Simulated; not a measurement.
A periodic structure is given below.

```
Ga P
1.0
     5.50607    0.00000    0.00000
     0.00000    5.50607    0.00000
     0.00000    0.00000    5.50607
Ga P
4 4
Direct
  0.00000 0.00000 0.00000
  0.00000 0.50000 0.50000
  0.50000 0.00000 0.50000
  0.50000 0.50000 0.00000
  0.25000 0.25000 0.75000
  0.25000 0.75000 0.25000
  0.75000 0.25000 0.25000
  0.75000 0.75000 0.75000
```

Question: Give a crystallographic description of this input.

Answer: The material is GaP. Its lattice is face-centred cubic, its space group F-43m (No. 216). Its structure type: zinc blende (sphalerite type). One cell contains 4 Ga, 4 P, 8 atoms in all. The Ga atoms are each bonded to four P in a tetrahedral arrangement at 2.38 Å. The neighbours of P are four Ga in a tetrahedral arrangement at 2.38 Å. The bonds build a three-dimensional framework.

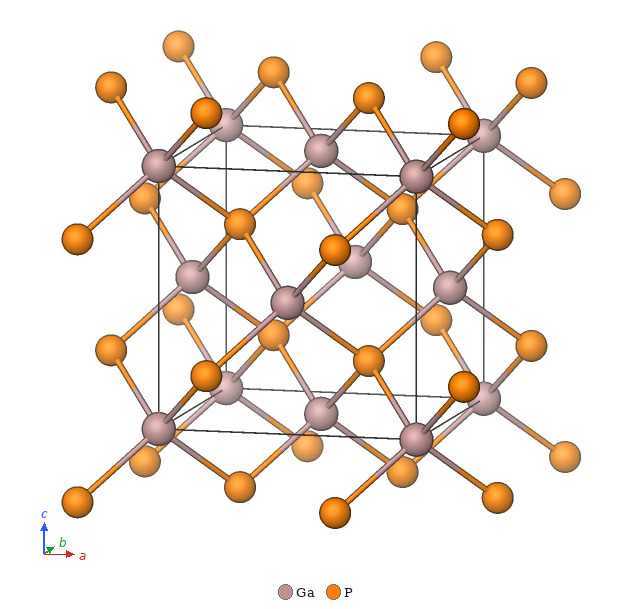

A ball-and-stick rendering, viewed slightly off an axis. The conventional unit cell is drawn as a box. The first bonded neighbours in the surrounding cells are also shown. Colours: gallium pink, phosphorus orange.

The structure was taken from a structure as deposited in the Crystallography Open Database. Earlier steps of the study may have refined or changed the cell and positions. A calculation with the program used it as input.

A run of the PBE phonon calculation behind this took 55 s on one thread of Intel Xeon Platinum 8259CL (Skylake/Cascade Lake), with a peak memory of 0.6 GiB. The command was `dft run input.yaml --threads 1 --pin off --max-ram 3072MiB --backend cpu --events-out ev --progress --plain --runs-dir out`. The host was shared, so the time is rough. The program was a development build.
